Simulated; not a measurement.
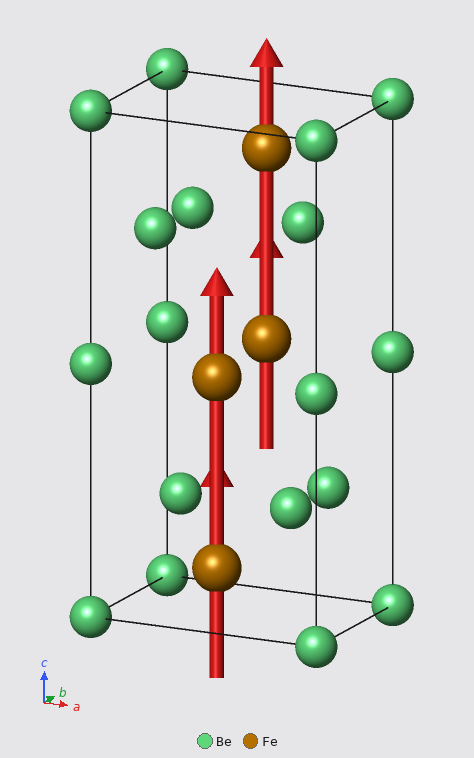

The image is a spheres-only drawing of a crystal, viewed slightly off an axis. The edges of the simulation cell are marked. Arrows are the site magnetic moments above 0.25 μB; longer means larger, and red and blue are up and down (without spin-orbit coupling the axis itself is arbitrary).

This is the state reached for Be₂Fe. The calculation used DFT PBE, scalar-relativistic, plane waves, PAW, with plane-wave cutoff 420 eV, a 12×12×6 mesh of k-points, Gaussian smearing of 0.1 eV, collinear spins.

Which kind of magnetic order is this?

Ferromagnetic (within this cell). Site moments: 4 Fe +1.9 μB. The net spin moment of the whole cell is 7.2 μB, including what lies between the atoms and on sites without an arrow.

Origin of the cell: a structure as deposited in the Crystallography Open Database. The geometry is the end of a relaxation with DFT PBE, scalar-relativistic, plane waves, PAW.

The PBE cell relaxation behind this (12 atoms in its input) needed 6 min of wall time on one thread of Intel Xeon at 2.7 GHz, with a peak memory of 0.89 GiB. The host was shared with other jobs. The program was a development build.
